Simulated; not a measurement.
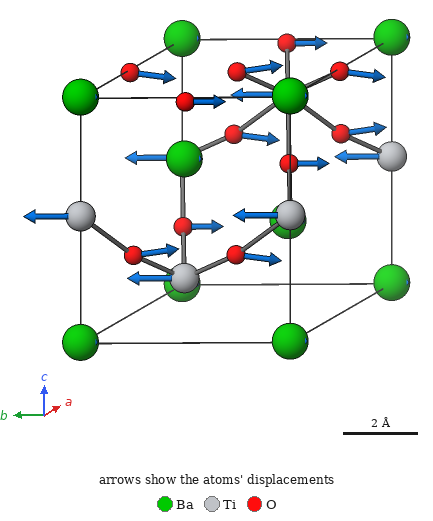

One vibrational mode of crystalline BaTiO3 at the zone centre. The blue arrows give the relative displacements of the atoms. Style: ball-and-stick. Shown: the conventional cell (3 times the calculation's cell), from a free direction. Lengths and directions refer to the drawn axes. Only the shorter bonds are drawn.

Computed with DFT PBE, scalar-relativistic, plane waves, PAW. (plane-wave cutoff 420 eV; k-point mesh 6 × 6 × 6; occupations fixed; no spin polarisation)

Frequencies are those without the non-analytic (LO–TO) term.

### What mode is this, and where does it lie in the spectrum?

This is the E mode (doubly degenerate; one member of the set is drawn) at 265 cm⁻¹, optical level 3 of 8, counted from below, infrared- and Raman-active by symmetry. The kinetic energy is shared as Ti 60 %, O 39 %, Ba 1 %. Its infrared intensity is 100 (D/Å)²/amu for the set.

The PBE phonon run behind this needed 10 min of wall time on one thread of Intel Xeon Platinum 8375C (Ice Lake), with a peak memory of 1.2 GiB. The host was shared, and the program was a development build.
